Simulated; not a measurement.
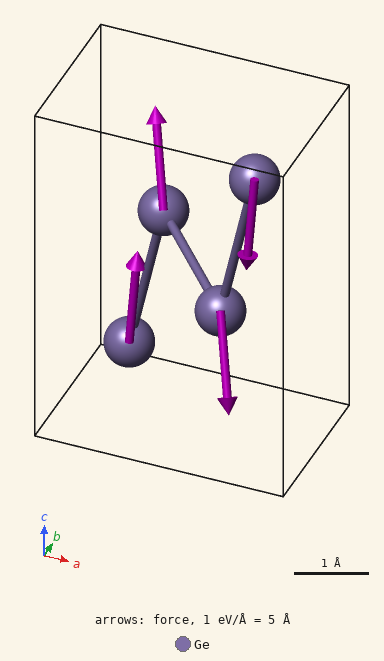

Starting geometry of a crystal of Ge (a generated structure, set up in Cmce) (coarse preliminary run) with the computed forces as purple arrows. A ball-and-stick model of the cell of the calculation, seen from a free direction.

Case: Ga → Ge on all its sites, cell and atoms relaxed.

Computed with an electronic-structure code, DFT PBE, scalar-relativistic, plane waves, PAW. Set-up: plane-wave cutoff 420 eV; k-point mesh 6 × 6 × 4; occupations gaussian; smearing width 0.1 eV; no spin polarisation; cell and atoms relaxed; force threshold 0.05 eV/Å; at most 60 steps.

Q: What follows when this structure is relaxed?

A: It isn't relaxed: the largest force vector, on Ge atoms, is 0.29 eV/Å. The final displacements follow the starting forces only in part (cosine between the two patterns 0.84). The energy falls by 0.515 eV per cell of the calculation in 7 accepted moves (9 points after the start). Largest force component: 0.28 eV/Å at the start, 0.032 eV/Å at the end. The pressure goes from 9.70 to 0.25 GPa. The line search rejected the trial step at point 6 of the run, counted from 0. At 1 point the geometry stayed and the basis and grid were re-selected for the new cell (energy shift of 14.9 meV per cell of the calculation at most each time). The largest moves relative to the cell, 0.15 Å, are those of Ge atoms. Cell: a = b 4.446 → 4.928 Å (+10.8 %), c 4.539 → 4.042 Å (−10.9 %), γ 118.9° → 118.7°. Volume +9.5 %. Among the contacts that change: Ge–Ge 2.781 → 3.165 Å, Ge–Ge 2.508 → 2.728 Å, Ge–Ge 2.685 → 2.629 Å, Ge–Ge 2.725 → 2.732 Å. Bond angles that change, for instance: Ge–Ge–Ge 112.2° → 133.5°, Ge–Ge–Ge 115.4° → 100.5°, Ge–Ge–Ge 61.9° → 72.3°. The space group stays Cmce (No. 64). The run took 29 s on 1 thread of Intel(R) Xeon(R) 6975P-C (Granite Rapids), on a shared host, peak memory 0.46 GiB.
